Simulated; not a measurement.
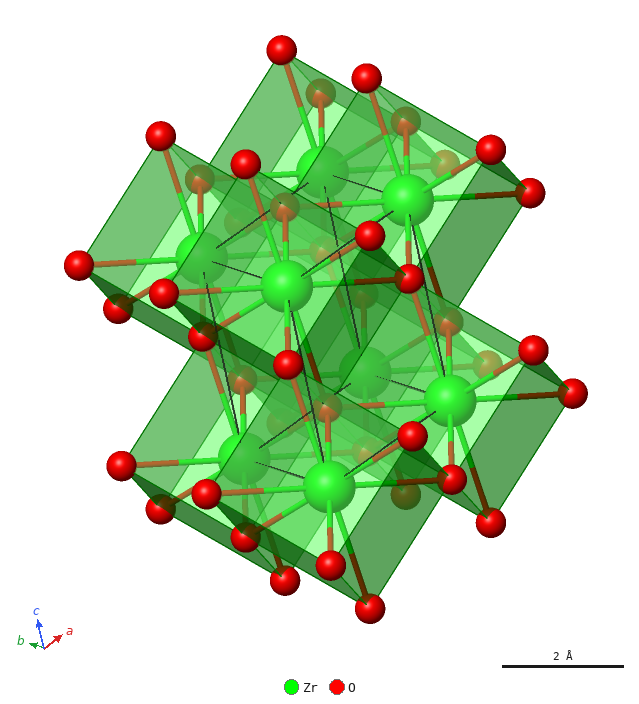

View slightly off an axis, drawn as a polyhedral model. One simulation cell is framed, with atoms on its boundary repeated. A few atoms beyond the faces are included.

The program read this input:
```yaml
crystal:
  lattice:
    - [0.0, 2.5447136197, 2.5447136197]
    - [2.5447136197, 0.0, 2.5447136197]
    - [2.5447136197, 2.5447136197, 0.0]
  atoms:
    - { symbol: Zr, position: [0.0, 0.0, 0.0] }
    - { symbol: O, position: [0.25, 0.25, 0.25] }
    - { symbol: O, position: [0.75, 0.75, 0.75] }
kpoints:
  mp_grid: { grid: [6, 6, 6] }
  band_path:
    path:
      - [0.0, 0.0, 0.0]
      - [0.5, 0.0, 0.5]
      - [0.625, 0.25, 0.625]
      - [0.375, 0.375, 0.75]
      - [0.5, 0.5, 0.5]
      - [0.5, 0.25, 0.75]
      - [0.0, 0.5, 0.5]
    npoints: 1
hamiltonian:
  xc: hse06
scf:
  occupations: { method: fixed }
  n_extra_bands: 8
magnetization:
  noncollinear: true
  spin_orbit: true
output:
  eigenvalues: true
  write_density: true
  write_potential: true
  elf: true
  volumetric_format: npy
```
Run as:
```sh
dft run input.yaml --threads 2 --pin off --max-ram 2211MiB --backend cpu --events-out ev --progress --plain --runs-dir out
```

Electronic-structure method: unnamed code, DFT, HSE06 with spin-orbit coupling, plane waves, PAW. Parameters: a 420 eV plane-wave basis, a 6×6×6 k-point grid, no moments seeded, so the run stays non-magnetic, spinor wavefunctions.

What is the electronic character?

Answer. An insulator at this level, with a gap of 4.98 eV, indirect; the smallest direct gap is 5.38 eV.

The structure was taken from a structure as deposited in the Crystallography Open Database. Earlier steps of the study may have refined or changed the cell and positions. The program was used for an electronic-structure calculation on it.

Cost: the run behind this (3 atoms in its input) took 2.9 min of wall time on 2 threads of Arm Neoverse V2. The host was shared, so the time is rough. The program was a development build.
